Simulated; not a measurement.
# CuSi24C24 (cell with a defect): what the fields show

CuSi24C24 (cell with a defect), 49 atoms, a = 8.00 Å, b = 8.00 Å, c = 8.00 Å, α = 84.05°, β = 84.05°, γ = 84.05°.

The program warned that a starting moment wasn't kept; spin-polarised, but the moments vanished.

All numbers below come from DFT PBE, scalar-relativistic, plane waves, PAW.

The density is the valence pseudo-density of a PAW calculation; it isn't the true density close to the nuclei.

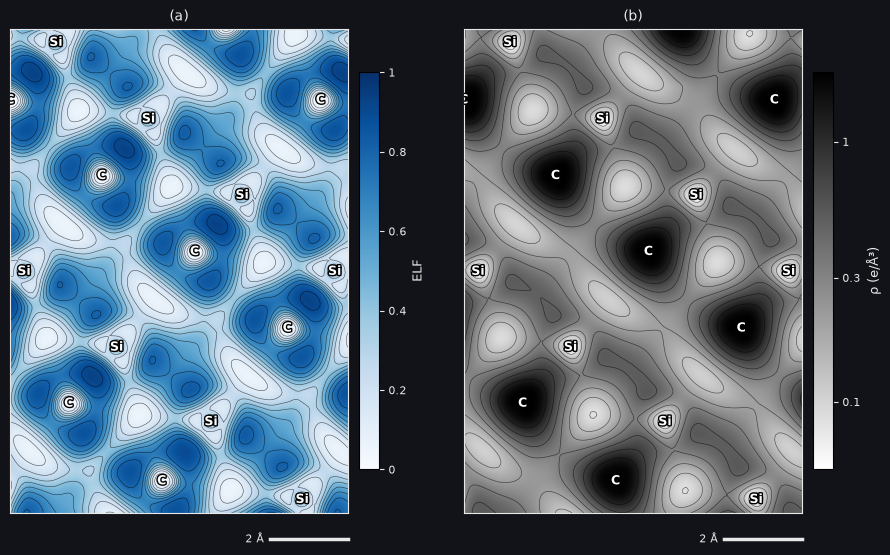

Figure 1. (a) ELF; (b) valence charge density (pseudo) on the (11̄0) plane of the calculation cell.

> Interpret the plot.

- Atoms in the plane: Si and C.
- Atoms just off the plane (Si, 0.8 Å away and C, 0.9 Å away) can leave unmarked features too.
- Si–C (1.89 Å): ρ at the midpoint is about 0.87 e/Å³; the ELF peaks at about 0.95 between the atoms.
- Si–C (1.98 Å): ρ is about 0.76 e/Å³ halfway; the ELF peaks at about 0.90 between the atoms.
- Between the atoms the lowest density in this plane is 0.08 e/Å³.

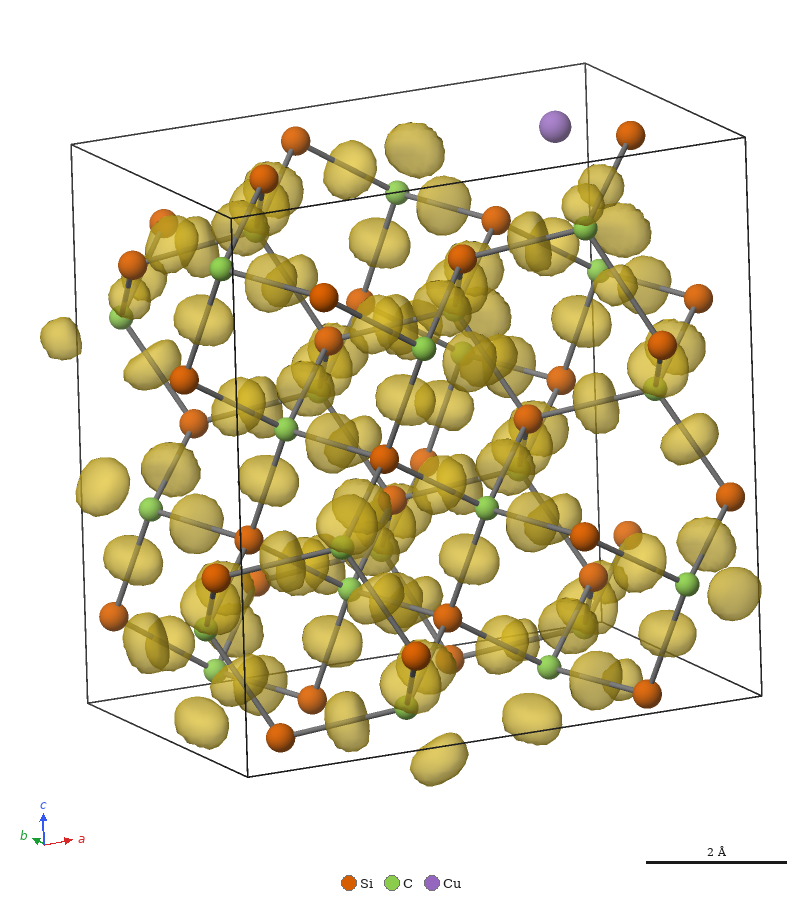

Figure 2. Isosurface of the electron localisation function at 0.85 (yellow), seen slightly off an axis. Only the valence region is drawn (cores and ρ < 0.01 e/Å³ removed). Sticks mark near contacts.

> Where are the electrons localised?

At this value the surface marks out 96 regions between bonded C–Si atoms, counted in one cell of 49 atoms. Any copies at cell faces, edges or corners count once.


Si–C (1.84 Å): the ELF peaks at about 0.90 between the atoms. Cu–C (1.95 Å): the ELF peaks at about 0.65 in the valence shell of C, 0.6 Å from its nucleus, and is about 0.25 at the midpoint.

> Does the calculation give a band gap?

It has no gap at the Fermi level in this calculation.

Cost: a run of the PBE relaxation behind this (49 atoms in its input) took 2.7 min of wall time on 4 threads of Arm Neoverse V1, with a peak memory of 1.7 GiB. Command: `dft run input.yaml --threads 4 --pin off --max-ram 6144MiB --backend cpu --events-out ev --progress --plain --runs-dir out`. The host was shared, and the program was a development build.
